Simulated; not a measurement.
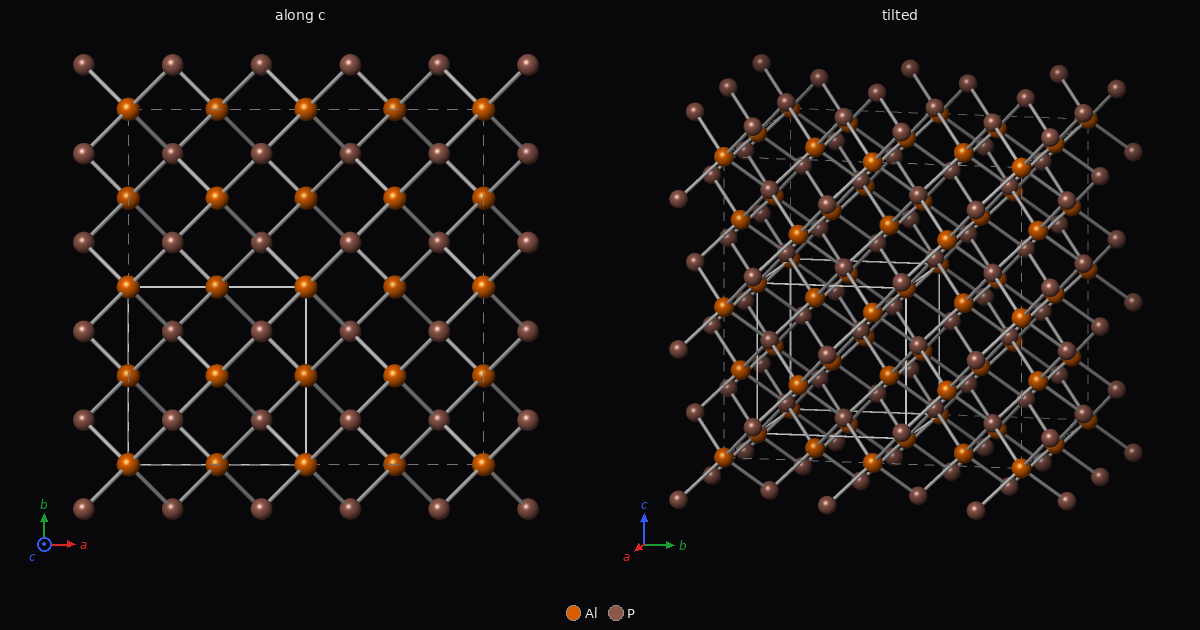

Structure drawing (ball-and-stick), viewed along the c axis and slightly off an axis. The solid box is one conventional unit cell, and 2×2×2 cells are shown. Some atoms of the next cells are drawn as well.

AlP, space group F-43m (No. 216), a = 5.39 Å, b = 5.39 Å, c = 5.39 Å, α = 90.00°, β = 90.00°, γ = 90.00°.

Theory: DFT PBEsol, scalar-relativistic, plane waves, PAW. Numerical settings: plane-wave cutoff 420 eV, k-points about 0.20 Å⁻¹ apart, no spin polarisation.

Question: Is it conducting or gapped at this level?

Answer: A semiconductor at this level, with a gap of 1.37 eV on the k-mesh (the true edges may lie between mesh points, so the gap can be somewhat smaller).

The structure comes from a structure as deposited in the Crystallography Open Database. It was relaxed with the program, DFT PBEsol, scalar-relativistic, plane waves, PAW under a constraint or pressure on the cell, so some stress remains.

Timing: a run of the PBEsol cell relaxation behind this (2 atoms in its input) took 8.3 s of wall time on one thread of Arm Neoverse N1. The host was shared with other jobs. The program was a development build.
